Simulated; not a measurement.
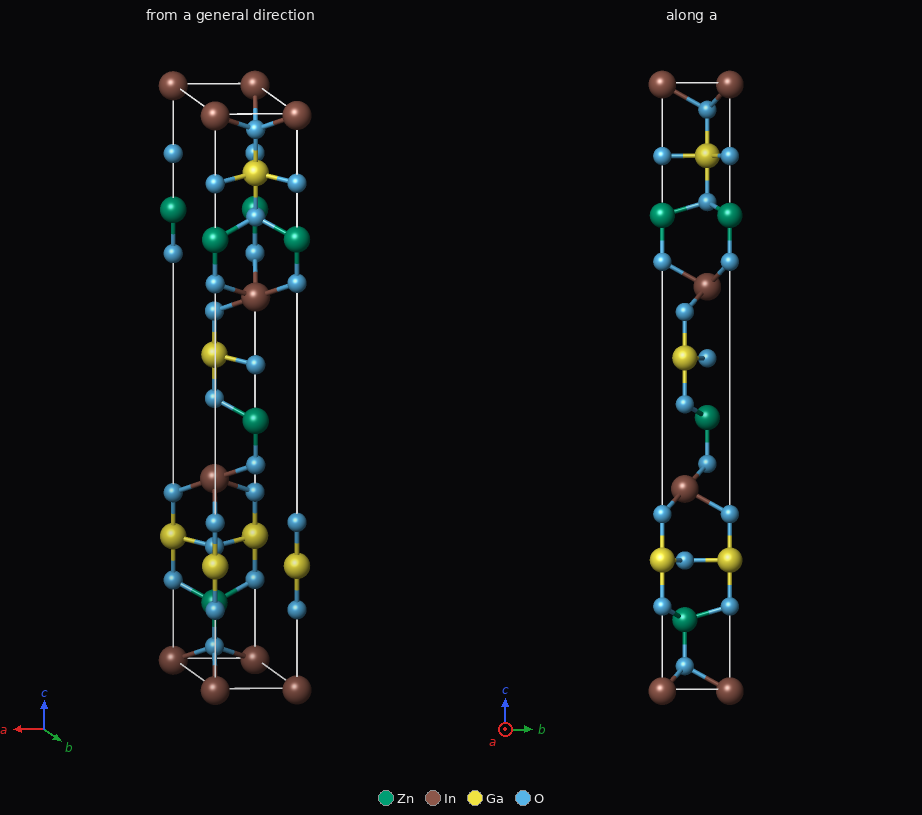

Ball-and-stick drawing of the structure, looking from a general direction and along the a axis. The conventional unit cell is drawn as a box.

Sticks mark Ga–O up to 2.44 Å, In–O up to 2.70 Å, O–Zn up to 2.44 Å (cut-off distances).

Read off the composition.

Answer. ZnInGaO4. The cell holds 3 Zn, 3 In, 3 Ga, 12 O, counting shared atoms by their share.

State the lattice type.

Answer. Rhombohedral (trigonal R) lattice; the crystal system is trigonal.

What is Zn bonded to?

Answer. Four O in a tetrahedral arrangement.

What kind of network do the bonds form?

Answer. The bonds build a three-dimensional framework.

It goes back to a structure listed in the Materials Project. Earlier steps of the study, as a rule a relaxation of our own, may have changed the cell and positions, so they can lie some per cent off the listed ones. It was run through an electronic-structure code as a DFT input.

The HSE06 single point behind this (7 atoms in its input) took 4.9 min on 4 threads of Intel Xeon Platinum 8488C (Sapphire Rapids), with a peak memory of 3 GiB. The host was shared with other jobs. The program was a development build.
